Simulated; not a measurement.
## HfO$_{2}$: one change and its effect

System: HfO$_{2}$ (Imm2, 3 atoms in the cell).
Method of run 1: DFT PBE, scalar-relativistic, plane waves, PAW, no spin polarisation.

The structure derives from an entry of the Crystallography Open Database. Text and figures count atoms from 1; the logs count them from 0 in places.

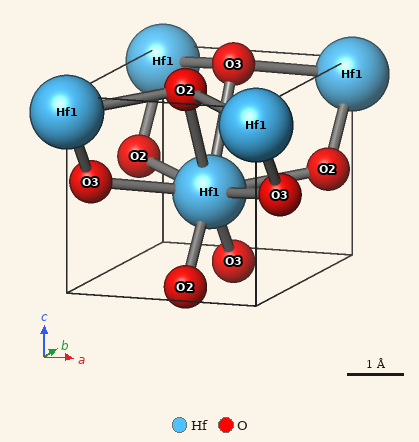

The structure as given in the input (ball-and-stick view of the cell 2 times as large as that of the calculation, set on its symmetry axes, seen slightly off an axis; atoms are numbered from 1 in the order of the input). An atom can appear more than once, as a periodic image.

### The input, run 1
```yaml
crystal:
  lattice:
    - [0.0, 2.5575, 2.5575]
    - [2.5575, 0.0, 2.5575]
    - [2.5575, 2.5575, 0.0]
  atoms:
    - { symbol: Hf, position: [0.0, 0.0, -0.082945077] }
    - { symbol: O, position: [0.25, 0.25, 0.25] }
    - { symbol: O, position: [0.75, 0.75, 0.75] }
basis:
  ecutwfc: 420
kpoints:
  mp_grid: { grid: [8, 8, 8] }
hamiltonian:
  xc: pbe
scf:
  occupations: { method: gaussian, width: 0.05 }
output:
  forces: true
  stress: true
  eigenvalues: true
```

Command:
```bash
dft run input.yaml --threads 1 --pin off --max-ram 2560MiB --backend cpu --events-out ev --progress --plain --runs-dir out
```

Hardware: 1 thread of Intel Xeon @ 2.50GHz (Skylake/Cascade Lake), 189 GiB of memory available, shared host.

### Output, shortened to warnings, some set-up lines, iterations and results (run 1)
```
Basis set: ecut = 420 eV, 645 PW (Γ), exchange–correlation on 50×50×50 points (8 copies of the dense FFT grid, shifted against one another)
Symmetry: 4 space group operations
k-points: 95 of 512 (time reversal used)
Initial density: superposition of atomic densities (neutral atoms: chi_scale 0, normalization atom), corrected by the library's trained network
[...]
SCF iter   1: F=—  HF=-16861.127049 eV  |F-HF|=—  |Δ(HF+E_count)|=         —  Δρ=2.82e-3  dr2=1.22e-3  ethr=1.77e-3  ⟨swp⟩=4.7  Hψ=8009  notcnv=0
SCF iter   2: F=—  HF=-16861.128286 eV  |F-HF|=—  |Δ(HF+E_count)|=   1.24e-3  Δρ=1.56e-3  dr2=4.69e-4  ethr=3.21e-6  ⟨swp⟩=2.1  Hψ=4457  notcnv=0
SCF iter   3: F=—  HF=-16861.128545 eV  |F-HF|=—  |Δ(HF+E_count)|=   2.59e-4  Δρ=9.14e-4  dr2=1.96e-4  ethr=1.23e-6  ⟨swp⟩=2.0  Hψ=3606  notcnv=0
SCF iter   4: F=—  HF=-16861.128614 eV  |F-HF|=—  |Δ(HF+E_count)|=   6.94e-5  Δρ=1.11e-4  dr2=3.16e-6  ethr=5.15e-7  ⟨swp⟩=2.0  Hψ=3599  notcnv=0
SCF iter   5: F=—  HF=-16861.128657 eV  |F-HF|=—  |Δ(HF+E_count)|=   4.31e-5  Δρ=3.86e-5  dr2=2.87e-7  ethr=8.32e-9  ⟨swp⟩=2.0  Hψ=3899  notcnv=0
SCF iter   6: F=-16861.128658 eV  HF=-16861.128658 eV  |F-HF|=2.15e-9  |Δ(HF+E_count)|=   5.27e-7  Δρ=1.16e-5  dr2=2.34e-8  ethr=2.63e-10  ⟨swp⟩=6.1  Hψ=10523  notcnv=0
SCF 1 converged in 6 iterations: F = -16861.128658 eV  dr2 = 2.34e-8
SCF converged after 6 iterations
Free energy (F): -16861.128658 eV
Harris-Foulkes:  -16861.128658 eV  (|F-HF|=2.15e-9)
Internal energy: -16861.128658 eV  (E = F + TS)
E sigma→0 (E₀):  -16861.128658 eV
Fermi energy:    17.398572 eV
--- Per-component energies (eV) ---
  E_band       = 33.684849
  E_kinetic    = 773.536591
  E_local      = -5868.044410  (includes V_loc(G=0)·N_el)
  E_nonlocal   = -1146.807149
  E_hartree    = 2688.296752
  E_xc         = -448.151021
  E_vxc        = -455.318618  (∫ρ·V_xc dr)
  E_paw        = -7243.409822  (= ΣΔE_a)
  E_vpaw       = 1353.729039  (= ΣTr[D̂ρ^β])
  E_aug_tail   = 0.004992  (compensation charges beyond the density's cutoff)
  E_ewald      = -5616.554590
  E_smearing   = -0.000000  (= −TS)
  E_closure    = 0.000000  (closes the sum)
  Σ components = -16861.128658   (vs F -16861.128658, Δ=0.00e0)
--- Forces (eV/Å), atoms counted from 1 ---
  atom   1  Hf     1.69883127     1.69883127     0.00000000
  atom   2  O     -0.84939599    -0.84939599     0.99665178
  atom   3  O     -0.84939599    -0.84939599    -0.99665178
  max |Σ_I F_I| component: 3.93e-5 eV/Å
--- Stress (GPa, compression-positive) ---
        6.637057       7.189360      -0.000000
        7.189360       6.637057       0.000000
       -0.000000       0.000000       7.885926
  P = ⅓ Tr σ = 7.0533 GPa (70.533 kbar)
```

Run 2 used a changed input.

### The two runs side by side

```csv
quantity,run 1,run 2
outcome,converged,converged
free energy per atom (eV),−5620.3762,−5620.2112
gap on the mesh (eV),3.61,3.76
pressure (GPa),7.05,18.81
largest force (eV/Å),2.403,5.577
SCF iterations,6,7
irreducible k-points,95,150
plane waves at Γ,645,645
wall time (shared host),11 s,20 s
```

Which change of the input explains these differences?

The change (lines with − go, lines with + come):
```diff
-    - { symbol: Hf, position: [0.0, 0.0, -0.082945077] }
+    - { symbol: Hf, position: [-0.0586510264, -0.0586510264, -0.0242940506] }
```

With the same functional and potentials, run 2 lies 165.0 meV per atom higher. The gap on the mesh goes from 3.61 to 3.76 eV. The pressure goes from 7.05 to 18.81 GPa. The largest force goes from 2.403 to 5.577 eV/Å. The SCF takes 7 iterations against 6. The irreducible k-points go from 95 to 150. On the same kind of shared host run 2 took about 1.8 times as long.

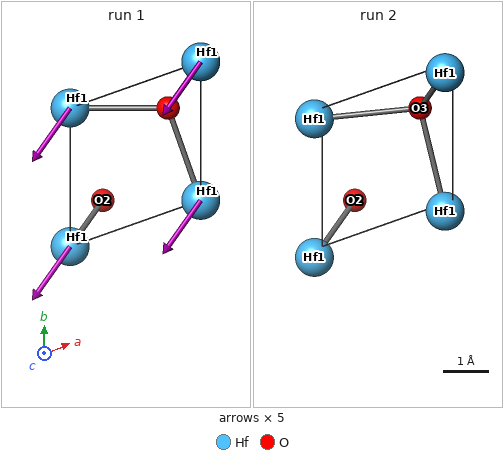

The two input geometries at one scale (ball-and-stick view of the cell of the calculation, along the c axis). The pink arrows on the first give the shifts of the atoms relative to the cell, magnified 5 times. The largest move is that of Hf1, 0.30 Å. O stays in place. The cell stays as it was. Among the contacts that change: Hf1–O2 1.978 → 2.184 Å, Hf1–O3 2.235 → 2.419 Å.

### Output, shortened to warnings, some set-up lines, iterations and results (run 2)
```
Basis set: ecut = 420 eV, 645 PW (Γ), exchange–correlation on 50×50×50 points (8 copies of the dense FFT grid, shifted against one another)
Symmetry: 2 space group operations
k-points: 150 of 512 (time reversal used)
Initial density: superposition of atomic densities (neutral atoms: chi_scale 0, normalization atom), corrected by the library's trained network
[...]
SCF iter   1: F=—  HF=-16860.631723 eV  |F-HF|=—  |Δ(HF+E_count)|=         —  Δρ=3.99e-3  dr2=2.49e-3  ethr=1.77e-3  ⟨swp⟩=5.1  Hψ=12888  notcnv=0
SCF iter   2: F=—  HF=-16860.632972 eV  |F-HF|=—  |Δ(HF+E_count)|=   1.25e-3  Δρ=1.91e-3  dr2=6.02e-4  ethr=6.56e-6  ⟨swp⟩=2.1  Hψ=6988  notcnv=0
SCF iter   3: F=—  HF=-16860.633669 eV  |F-HF|=—  |Δ(HF+E_count)|=   6.97e-4  Δρ=1.43e-3  dr2=5.90e-4  ethr=1.58e-6  ⟨swp⟩=2.0  Hψ=6208  notcnv=0
SCF iter   4: F=—  HF=-16860.633530 eV  |F-HF|=—  |Δ(HF+E_count)|=   1.39e-4  Δρ=1.78e-4  dr2=7.28e-6  ethr=1.55e-6  ⟨swp⟩=2.0  Hψ=5489  notcnv=0
SCF iter   5: F=—  HF=-16860.633549 eV  |F-HF|=—  |Δ(HF+E_count)|=   1.86e-5  Δρ=9.89e-5  dr2=2.44e-6  ethr=1.92e-8  ⟨swp⟩=2.0  Hψ=6174  notcnv=0
SCF iter   6: F=—  HF=-16860.633550 eV  |F-HF|=—  |Δ(HF+E_count)|=   1.20e-6  Δρ=6.06e-5  dr2=1.08e-6  ethr=6.42e-9  ⟨swp⟩=2.0  Hψ=5700  notcnv=0
SCF iter   7: F=-16860.633550 eV  HF=-16860.633550 eV  |F-HF|=4.57e-8  |Δ(HF+E_count)|=   9.62e-8  Δρ=1.34e-5  dr2=3.08e-8  ethr=2.63e-10  ⟨swp⟩=3.7  Hψ=15222  notcnv=0
SCF 1 converged in 7 iterations: F = -16860.633550 eV  dr2 = 3.08e-8
SCF converged after 7 iterations
Free energy (F): -16860.633550 eV
Harris-Foulkes:  -16860.633550 eV  (|F-HF|=4.57e-8)
Internal energy: -16860.633550 eV  (E = F + TS)
E sigma→0 (E₀):  -16860.633550 eV
Fermi energy:    17.330310 eV
--- Per-component energies (eV) ---
  E_band       = 35.624153
  E_kinetic    = 777.725883
  E_local      = -5928.451689  (includes V_loc(G=0)·N_el)
  E_nonlocal   = -1145.861715
  E_hartree    = 2718.877401
  E_xc         = -449.066235
  E_vxc        = -456.495380  (∫ρ·V_xc dr)
  E_paw        = -7244.823616  (= ΣΔE_a)
  E_vpaw       = 1350.954458  (= ΣTr[D̂ρ^β])
  E_aug_tail   = 0.004995  (compensation charges beyond the density's cutoff)
  E_ewald      = -5589.038575
  E_smearing   = -0.000000  (= −TS)
  E_closure    = 0.000000  (closes the sum)
  Σ components = -16860.633550   (vs F -16860.633550, Δ=0.00e0)
--- Forces (eV/Å), atoms counted from 1 ---
  atom   1  Hf     2.98934359     2.98934359     3.63697574
  atom   2  O      0.18169904     0.18169904    -0.57255302
  atom   3  O     -3.17104852    -3.17104852    -3.06441794
  max |Σ_I F_I| component: 5.90e-6 eV/Å
--- Stress (GPa, compression-positive) ---
       19.572062      12.089507      13.542999
       12.089507      19.572062      13.542999
       13.542997      13.542997      17.299877
  P = ⅓ Tr σ = 18.8147 GPa (188.147 kbar)
```

For both runs: Spin–orbit coupling is left out, which matters for Hf. For run 1: The cell is under a pressure of 7.1 GPa at this level, so it is not at its volume of zero pressure. For run 2: The cell is under a pressure of 18.8 GPa at this level, so it is not at its volume of zero pressure.
